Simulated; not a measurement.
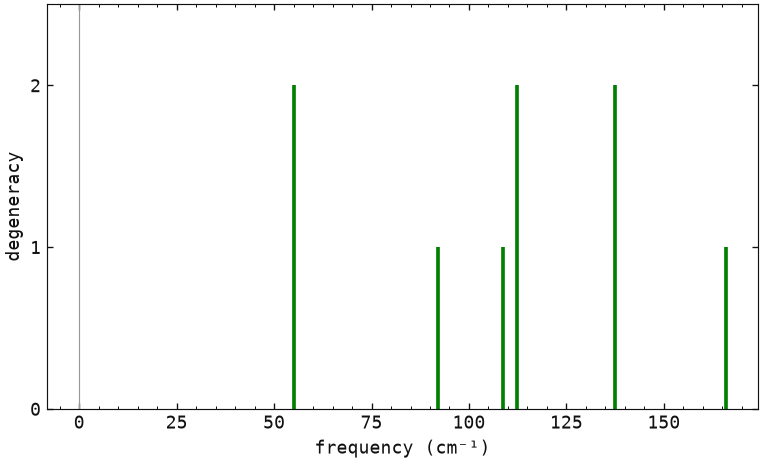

The figure shows the zone-centre optical phonon frequencies (the three acoustic modes are left out).

Computed with an electronic-structure code: harmonic phonon frequencies at the zone centre with atoms at rest in the given cell, without the long-range term of polar modes, the three translations left out, imaginary frequencies are negative; plane waves with PAW datasets, Γ-centred k mesh. Level: LDA, no spin polarisation.

> For which of these solids was it computed?
A. Ta₂C, P-3m1 (No. 164), 13.4 Å³/atom
B. TlBi₂, P6/mmm (No. 191), 29.7 Å³/atom
C. SnAu, P6_3/mmc (No. 194), 22.0 Å³/atom

C, SnAu: modes from 55.1 to 165.9 cm⁻¹. The others give: TlBi₂, modes from 27.1 to 80.2 cm⁻¹; Ta₂C, modes from 130.3 to 674.0 cm⁻¹.

For SnAu, limits of the calculation: metal sensitive to the k mesh.

For Ta₂C, limits of the calculation: metal sensitive to the k mesh.

For TlBi₂, limits of the calculation: metal sensitive to the k mesh.

Timing: 3 timed runs behind this (LDA phonon) needed 4.5 to 5.8 min of wall time each, on 1 to 2 threads of Arm Neoverse V1 or Arm Neoverse V2. The hosts were shared with other jobs. The program was a development build.
